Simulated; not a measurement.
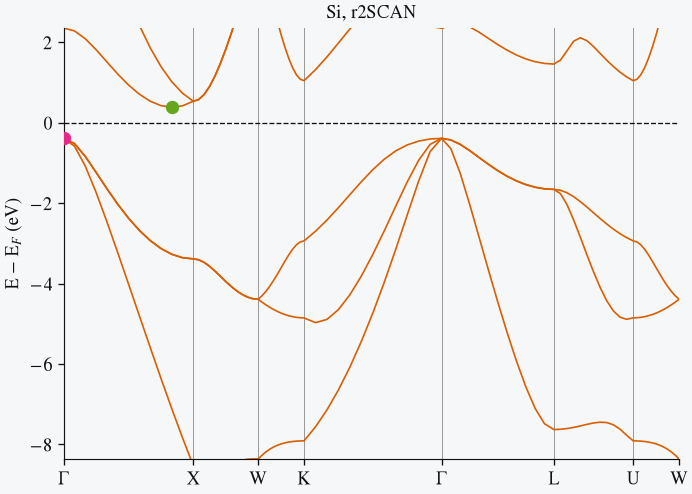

Band structure of diamond-type Si, space group Fd-3m (No. 227), 2 atoms in the primitive cell (cubic a = 5.444 Å). Level of theory: r2SCAN, all-electron LAPW, no spin polarisation, no spin-orbit coupling, 8×8×8 k mesh, Fermi-Dirac smearing of 0.05 eV. Energies are counted from the Fermi level. The path runs straight from each named point to the next.

The material is gapped. The gap along this path is 0.77 eV and indirect, from the valence-band top at Γ to the conduction-band bottom between Γ and X; the smallest direct gap is 2.74 eV, at Γ. Three bands meet at the valence-band top at Γ: it is triply degenerate (spin aside). The direct gaps are 3.98 eV at U, 3.92 eV at X and 3.12 eV at L.

LDA, GGA and most meta-GGA functionals understate gaps.

Run time: a run of the r2SCAN band structure behind this (2 atoms in its input) took 16 s (wall time) on one thread of Intel Xeon at 2.5 GHz (Skylake/Cascade Lake), with a peak memory of 0.28 GiB. The host was shared with other jobs. The program was a development build.
